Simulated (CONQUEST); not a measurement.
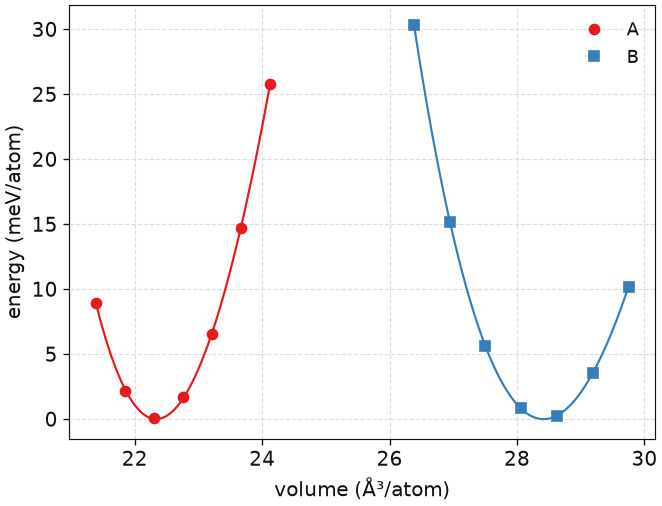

The figure compares two calculations of the energy against volume, each curve from its own zero. The first is for ZnSe, space group F-43m (No. 216).

The cell holds 4 atoms.

How it was computed, with CONQUEST 1.3: DFT in numerical atomic orbitals with pseudopotentials, no spin polarisation; energies at scaled volumes of the given cell, shape and fractions fixed, counted from the fit's minimum, third-order Birch-Murnaghan fit. Level: LDA.

| setting | value |
| --- | --- |
| k mesh | 7×7×5 |
| occupations | Fermi–Dirac |
| smearing width | 0.05 eV |
| potentials | PseudoDojo NC LDA |
| program settings | basis DZP, grid points 40,40,60 |

In the second, Zn is replaced by Hg on all its sites, which gives HgSe in the same structure. The second calculation uses k mesh 6×6×5.

Q: Which of A and B is the second calculation, and what did the change do?

A: B. The equilibrium volume rises from 22.34 to 28.42 Å³/atom (+27 %) and the bulk modulus falls from 66.1 to 57.4 GPa (−13 %).

For HgSe, limits of the calculation: spin-orbit coupling left out, heavy elements.

V0 and the bulk modulus come from third-order Birch–Murnaghan fits.

Timing: of two timed runs behind this (LDA equation of state), the shorter needed 4.2 min of wall time and the longer 4.7 min, on one thread of Intel Xeon 6975P-C (Granite Rapids) or Intel Xeon Platinum 8488C (Sapphire Rapids). The hosts were shared, so the times are rough.
